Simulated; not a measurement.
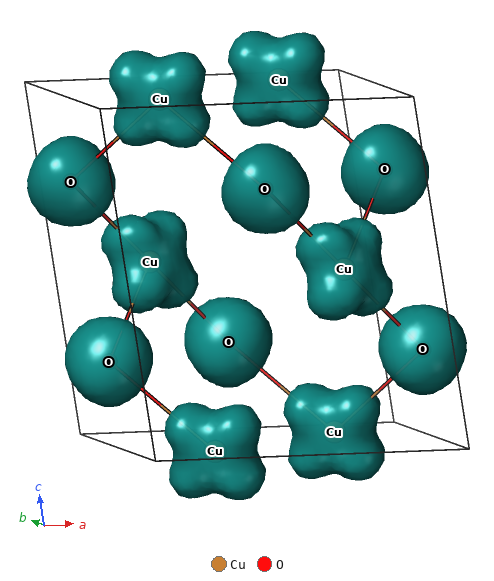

*CuO. Isosurface of the spin density at +0.1 e/Å³ (teal), seen at an oblique angle. Sticks mark near contacts.*

Space group C2/c; computed pressure about 9 GPa in this cell; Hubbard U of 4 eV on Cu d only; spin-polarised.

Method: DFT, PBE+U, PAW, plane waves, scalar-relativistic.

Core electrons are frozen (PAW), and the valence fields are smoothed inside the atomic spheres.

**Which atoms carry the moments, and with what signs?**

The largest spin moments sit on Cu: +0.6 μB (×4); O: +0.3 μB (×4) in one cell of 8 atoms: parallel main moments (a ferromagnetic arrangement) in this solution. The cell of the calculation (4 atoms) carries 1.9 μB of net spin moment.

The run behind this (4 atoms in its input) took 67 s on 2 threads of Arm Neoverse V2, with a peak memory of 0.77 GiB. The host was shared, so the time is rough. The program was a development build.
